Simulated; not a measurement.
System: Cr.

Input

```
crystal:
  lattice:
    - [1.1929325252, -2.5657061248, 0.0]
    - [1.1929325252, 2.5657061248, 0.0]
    - [0.0, 0.0, 4.06431074]
  atoms:
    - { symbol: Cr, position: [0.87053258, 0.12946742, 0.75], spin: 3.0 }
    - { symbol: Cr, position: [0.12946742, 0.87053258, 0.25], spin: 3.0 }
hamiltonian:
  xc: pbe
  pseudopotentials: { kind: paw }
magnetization:
  spin_polarized: true
kpoints:
  mp_grid: { grid: [10, 10, 5] }
scf:
  occupations: { method: fermi_dirac, width: 0.05 }
output:
  forces: true
  stress: true
  eigenvalues: true
  write_density: true
  write_potential: true
  elf: true
  volumetric_format: npy
```

Launched as:

```sh
dft run input.yaml --threads 2 --pin off --max-ram 5632MiB --backend cpu --events-out ev --progress --plain --runs-dir out
```

Below, planes, directions and counts refer to the conventional cell (a = 2.39 Å, b = 5.13 Å, c = 4.06 Å, α = 90.00°, β = 90.00°, γ = 90.00°).

Space group Cmcm; a structure from a database of computed crystals, not necessarily the ambient phase; computed pressure about −10 GPa in this cell; the program warned that a starting moment wasn't kept; spin-polarised, but the moments vanished.

Computed with Kohn-Sham DFT of a periodic cell, PBE, built-in PAW.

What will maps of the valence pseudo-density and electron localisation function show?

Answer. Cr–Cr (2.39 Å): ρ at the midpoint is about 0.43 e/Å³; the ELF is about 0.30 at the midpoint; no localised pair shows between them.

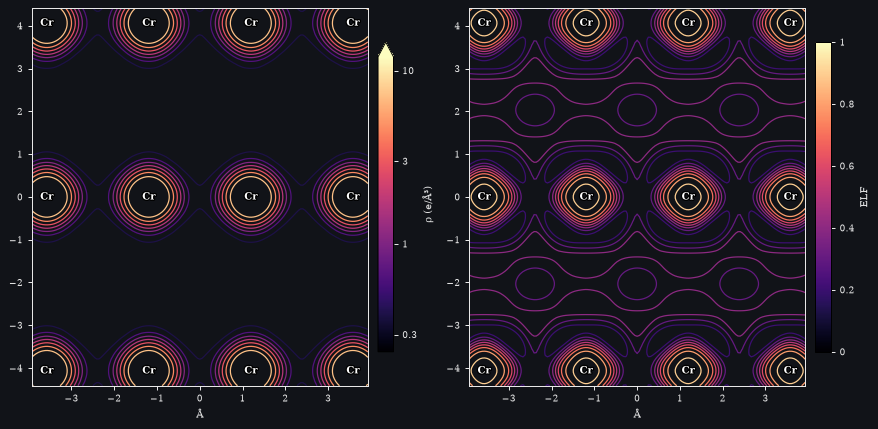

Computed valence pseudo-density and electron localisation function on the (010) plane of the conventional cell, in this order. 

In a PAW calculation such maps are meaningful between the atoms, not at the nuclei.

Time and hardware: the PBE single point behind this (2 atoms in its input) took 4.6 s (wall time) on 2 threads of Arm Neoverse V2, with a peak memory of 0.38 GiB. The host was shared, so the time is rough. The program was a development build.
